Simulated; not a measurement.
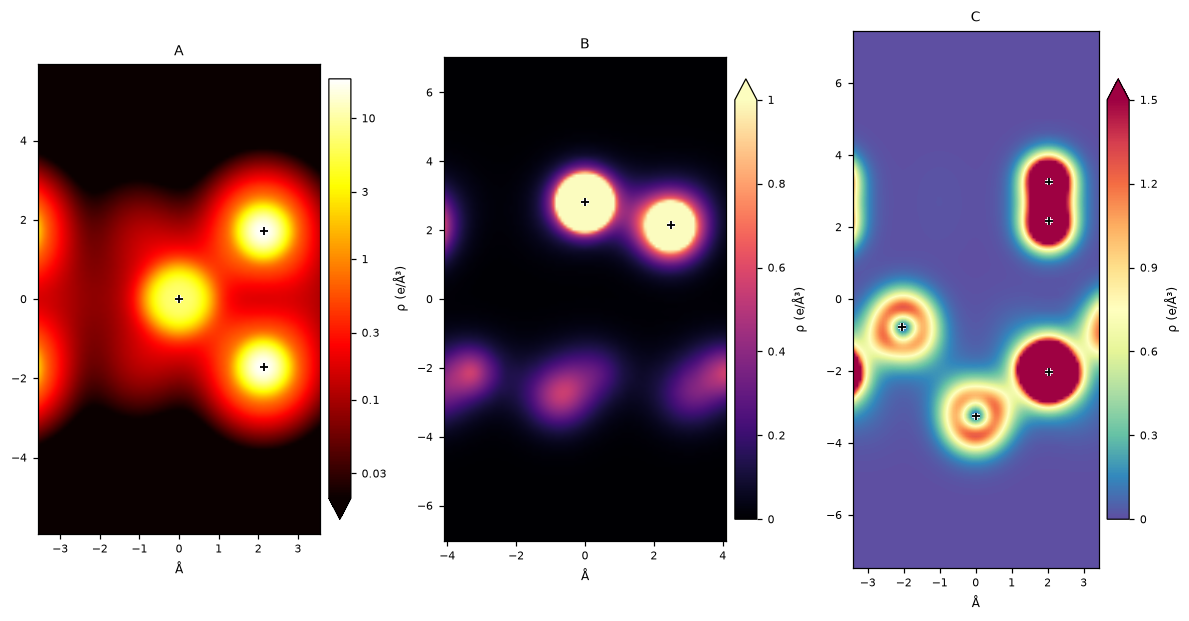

The valence electron density of 3 systems, each on a plane through atoms (crosses mark nuclei in the plane).

The calculation used an electronic-structure code, DFT PBE+D3(BJ), scalar-relativistic, plane waves, PAW.

System 1: Te$_{2}$Mo (slab), the (110) plane of the calculation cell, a cut from vacuum to vacuum. A point of a scan over the structure, not its minimum; not relaxed (largest force 0.3 eV/Å); computed without spin polarisation; PAW files of the earlier set (soft_1).

```
CELL_PARAMETERS angstrom
3.71500 0.00000 0.00000
-1.85750 3.21728 0.00000
0.00000 0.00000 32.00000
ATOMIC_POSITIONS crystal
Mo 0.00000 0.00000 0.50000
Te 0.33333 0.66667 0.55381
Te 0.33333 0.66667 0.44619
```

System 2: PtS$_{2}$N$_{2}$ (slab), the (110) plane of the calculation cell, a cut from vacuum to vacuum. A point of a scan over the structure, not its minimum; PAW files of the earlier set (soft_1).

```
CELL_PARAMETERS angstrom
3.54153 0.00000 0.00000
-1.77076 3.06705 0.00000
0.00000 0.00000 19.08353
ATOMIC_POSITIONS crystal
S 0.66667 0.33333 0.20960
Pt 0.00000 0.00000 0.27467
S 0.33333 0.66667 0.33950
N 0.00000 0.00000 0.49382
N 0.00000 0.00000 0.55158
```

System 3: InAs (slab), the (110) plane of the calculation cell, a cut from vacuum to vacuum. A point of a scan over the structure, not its minimum; PAW files of the earlier set (soft_1).

```xyz
4
Lattice="4.3354 0.0000 0.0000 -2.1677 3.7545 0.0000 0.0000 0.0000 18.8391" Properties=species:S:1:pos:R:3 pbc="T T T"
In    0.0000    2.5030    5.1694
As    2.1677    1.2515    4.5001
In   -0.9634    1.6687   10.1290
As    1.2043    0.4172    9.4595
```

Which map belongs to which system?

Answer. Panel A is system 1, Te$_{2}$Mo: the plane holds Mo and Te. Te–Mo (2.75 Å): ρ is about 0.44 e/Å³ halfway. Panel B is system 3, InAs: the plane holds In and As. In–As (2.59 Å): the density is about 0.43 e/Å³ at the midpoint. Panel C is system 2, PtS$_{2}$N$_{2}$: the plane holds S, Pt and N. N–N (1.10 Å): the density is about 4.5 e/Å³ at the midpoint.

Wall time of the runs: PBE+D3(BJ) single point (2 runs, 3 to 4 atoms), 17 to 26 s each; PBE+D3(BJ) relaxation (5 atoms), 51 s. They ran on one thread of Arm Neoverse V2. Launch command: `dft run input.yaml --threads 1 --pin off --max-ram 3072MiB --backend cpu --events-out ev --progress --plain --runs-dir out`. Each time covers all that its run computed. The hosts were shared, so the times are rough. The program was a development build.
